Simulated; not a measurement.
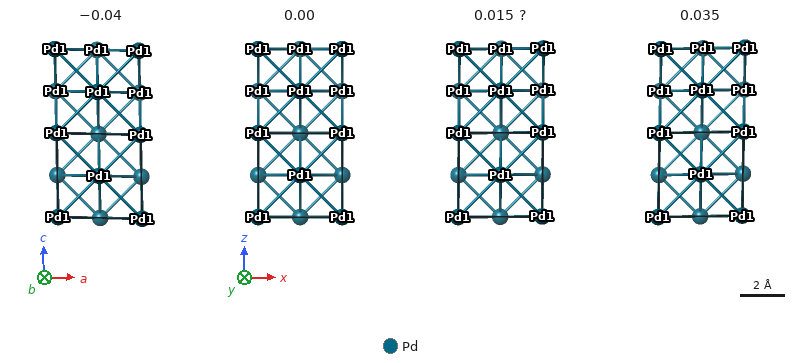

Energy scan for solid Pd (Fm-3m), in which the cell is strained in shear in the xz plane, with the atoms kept at their fractional coordinates. x, y and z are the Cartesian axes of the input. The picture is a ball-and-stick view of the conventional cell (4 times the calculation's cell), repeated 1 × 1 × 2 with one cell outlined, seen along the b axis. Lengths and directions refer to the drawn axes.

These are results of DFT PBE, scalar-relativistic, plane waves, PAW, not measurements. Settings: plane-wave cutoff 420 eV; k-point mesh 20 × 20 × 20; occupations gaussian; smearing width 0.15 eV; no spin polarisation. Energies (free energies at the smearing named) are counted from the cell as listed in its source, which wasn't relaxed.

```tsv
engineering shear strain	ΔE (meV/atom)
−0.040	6.32
−0.020	1.56
0.000	0.00
0.005	0.10
0.010	0.39
0.015	?
0.025	2.44
0.030	3.53
0.035	4.82
```

**One row is withheld. What is its energy?**

A straight line between the two neighbours gives 1.07 meV/atom. A cubic through the four nearest rows (0.005, 0.010, 0.025, 0.030) gives, with Lagrange weights, (−0.3000)(0.10) + (1.0000)(0.39) + (0.5000)(2.44) + (−0.2000)(3.53) = 0.87 meV/atom. The calculation gives 0.88 meV/atom, so the cubic is 0.01 meV/atom too low and the straight line 0.19 meV/atom too high, as the curve bends upwards here.

The whole profile:

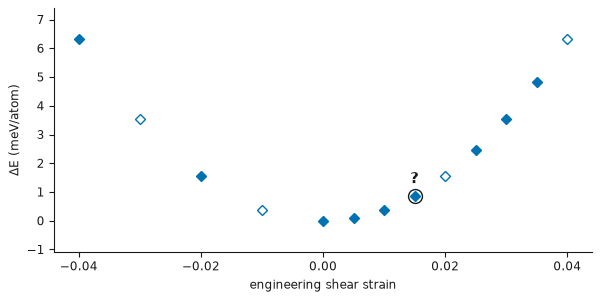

Cost: 9 of the runs behind this (PBE single point) needed 2.6 to 21 s of wall time each (median 20 s), on one thread of Arm Neoverse V1 (where recorded). Some hosts were shared with other jobs. The program was a development build.
